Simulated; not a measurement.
Consider Ag.

Input

```
crystal:
  lattice:
    - [-1.655654, 1.655654, 1.655654]
    - [1.655654, -1.655654, 1.655654]
    - [1.655654, 1.655654, -1.655654]
  atoms:
    - { symbol: Ag, position: [0.0, 0.0, 0.0] }
hamiltonian:
  xc: pbesol
  pseudopotentials: { kind: paw }
  dispersion: d3bj
kpoints:
  mp_grid: { grid: [11, 11, 11] }
scf:
  occupations: { method: fermi_dirac, width: 0.05 }
output:
  forces: true
  stress: true
  eigenvalues: true
  write_density: true
  write_potential: true
  elf: true
  volumetric_format: npy
relax:
  f_tol: 0.01
  max_steps: 40
  cell: { stress_tol: 0.05 }
```

Command:

```sh
dft run input.yaml --threads 2 --pin off --max-ram 5632MiB --backend cpu --events-out ev --progress --plain --runs-dir out
```

Below, planes, directions and counts refer to the conventional cell (a = 3.18 Å, b = 3.18 Å, c = 3.18 Å, α = 90.00°, β = 90.00°, γ = 90.00°).

The fields are those of the run's last geometry, not of the input's.

Space group Im-3m; a cell that goes back to a database of computed crystals (as listed there, or changed since), not necessarily the ambient phase.

These are results of Kohn-Sham DFT of a periodic cell, PBEsol with D3(BJ), built-in PAW, not measurements.

Predict the valence pseudo-density and electron localisation function between the atoms.

Ag–Ag (2.75 Å): the density is about 0.27 e/Å³ at the midpoint; the ELF is about 0.15 at the midpoint (no localised pair shows between them).

Does the calculation make it a metal, or give it a gap?

It is metallic or semimetallic at this level of theory: no gap opens.

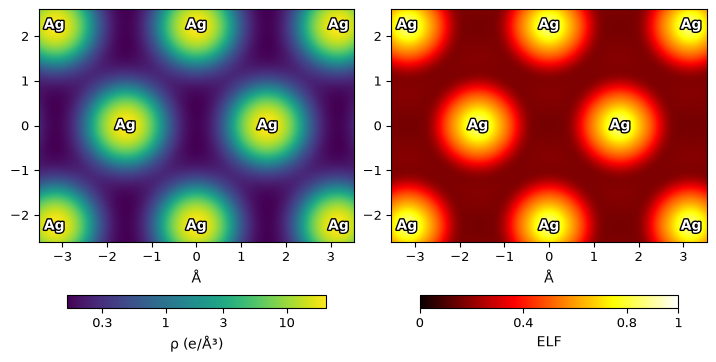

Computed valence pseudo-density and electron localisation function on the (011) plane of the conventional cell, in this order. 

In a PAW calculation such maps are meaningful between the atoms, not at the nuclei.

Time and hardware: the PBEsol+D3(BJ) cell relaxation behind this took 2.9 s of wall time on 2 threads of Arm Neoverse V1, with a peak memory of 0.28 GiB. The host was shared, and the program was a development build.
